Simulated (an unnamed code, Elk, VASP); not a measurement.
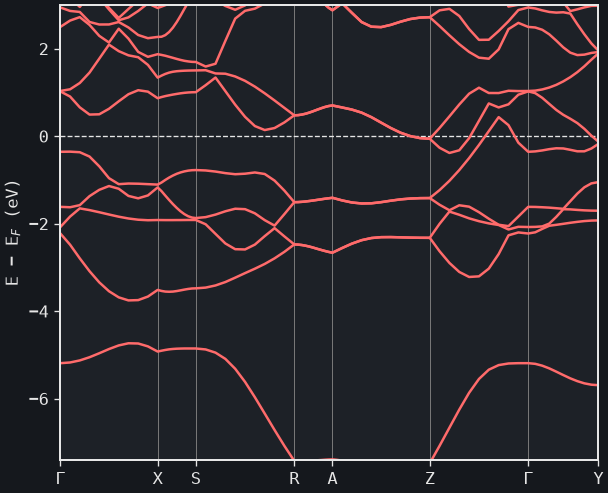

Band structure. Energies are counted from the Fermi level. The path runs straight from each named point to the next.

> Which system does the plot belong to?
A. rocksalt MgO, space group Fm-3m, 2 atoms in the primitive cell (cubic a = 4.194 Å); TB-mBJ
B. bcc Gd, space group Im-3m, 1 atom in the primitive cell (cubic a = 4.050 Å); PBE
C. CuO, space group C2/c, 4 atoms in the primitive cell (a = 2.90 Å, b = 2.90 Å, c = 5.13 Å, α = 97.69°, β = 97.69°, γ = 72.31°); PBEsol+U
D. SrSi, space group Cmcm (No. 63), 4 atoms in the primitive cell (a = 6.16 Å, b = 6.16 Å, c = 4.04 Å, α = 90.00°, β = 90.00°, γ = 133.82°); LDA

D. A metal: bands cross the Fermi level along this path. The last band that the electron count would fill rises to 0.43 eV above the Fermi level between Z and Γ, leaving holes there, and the next band dips to 0.39 eV below it between Z and Γ, holding electrons: an overlap of 0.82 eV. At Γ the nearest levels lie 0.36 eV below and 1.02 eV above the Fermi level.

Level of theory: LDA, all-electron LAPW, no spin polarisation, no spin-orbit coupling, 6×6×7 k mesh, Fermi-Dirac smearing of 0.05 eV; code unnamed.

The cell is at −3 GPa in this functional. Bands are joined in order of energy, so crossings between the computed points show as kinks or gaps. In reduced coordinates of the cell that was run, X is (0.295, 0.295, 0), S is (0, 0.5, 0), R is (0, 0.5, 0.5), A is (0.295, 0.295, 0.5), Z is (0, 0, 0.5) and Y is (−0.5, 0.5, 0).

Cost: LDA band structure in the unnamed code (4 atoms), 26 s on 2 threads. The hosts were shared with other jobs. The unnamed code was a development build.
